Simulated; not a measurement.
Cell and atoms:

```yaml
crystal:
  lattice:
    - [3.64627, 0.00000, 0.00000]
    - [-1.82314, 3.15776, 0.00000]
    - [0.00000, 0.00000, 7.25304]
  atoms:
    - { symbol: Ti, position: [0.00000, 0.00000, 0.50000] }
    - { symbol: Ti, position: [0.00000, 0.00000, 0.00000] }
    - { symbol: Te, position: [0.66667, 0.33333, 0.25000] }
    - { symbol: Te, position: [0.33333, 0.66667, 0.75000] }
```

### What crystal do these data define?

The formula is TiTe. It belongs to space group P6_3/mmc (No. 194) and has a primitive hexagonal lattice. The prototype is nickel arsenide (NiAs) type. One cell contains 2 Ti, 2 Te, 4 atoms in all. Each Ti has six Te in a distorted octahedral arrangement at 2.78 Å. Te bonds to six Ti in a trigonal prismatic arrangement at 2.78 Å. The bonds build a three-dimensional framework.

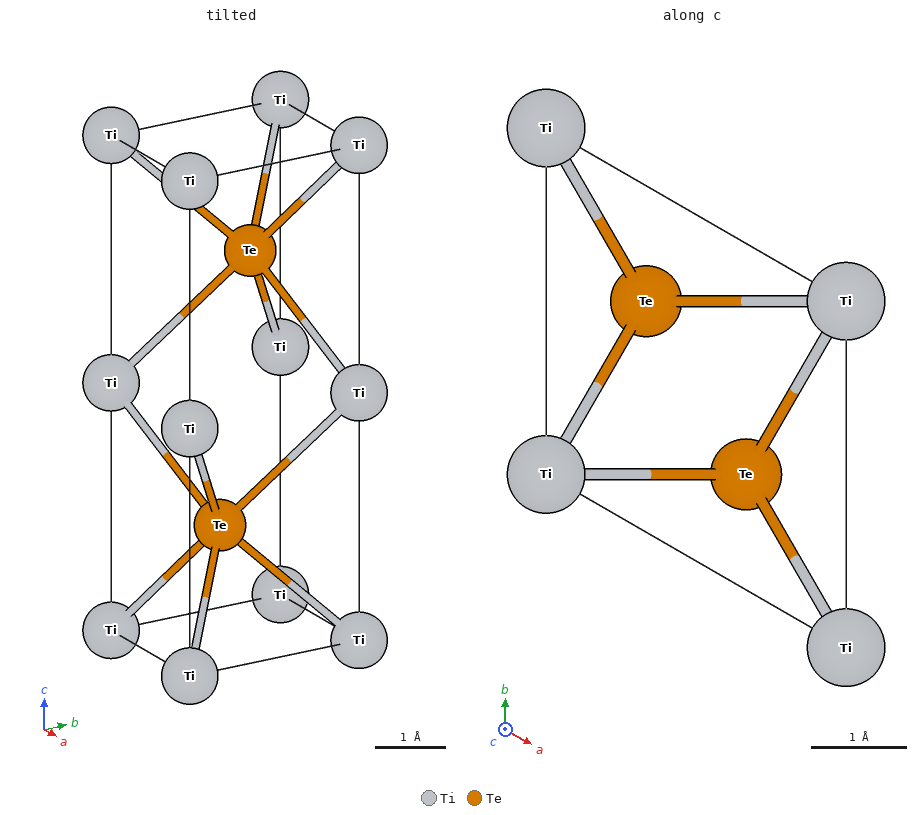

This ball-and-stick model is shown slightly off an axis and along the c axis. The conventional unit cell is drawn as a box. Colours: titanium light grey, tellurium orange.

Origin of the cell: a structure listed in the Materials Project. The cell was then strained or its atoms displaced on purpose. It was run through an electronic-structure code as a DFT input.

The run behind this (4 atoms in its input) took 76 s (wall time) on one thread of Intel Xeon at 2.5 GHz (Skylake/Cascade Lake), with a peak memory of 0.53 GiB. Launch command: `dft run input.yaml --threads 1 --pin off --max-ram 4096MiB --backend cpu --events-out ev --progress --plain --runs-dir out`. The host was shared with other jobs. The program was a development build.
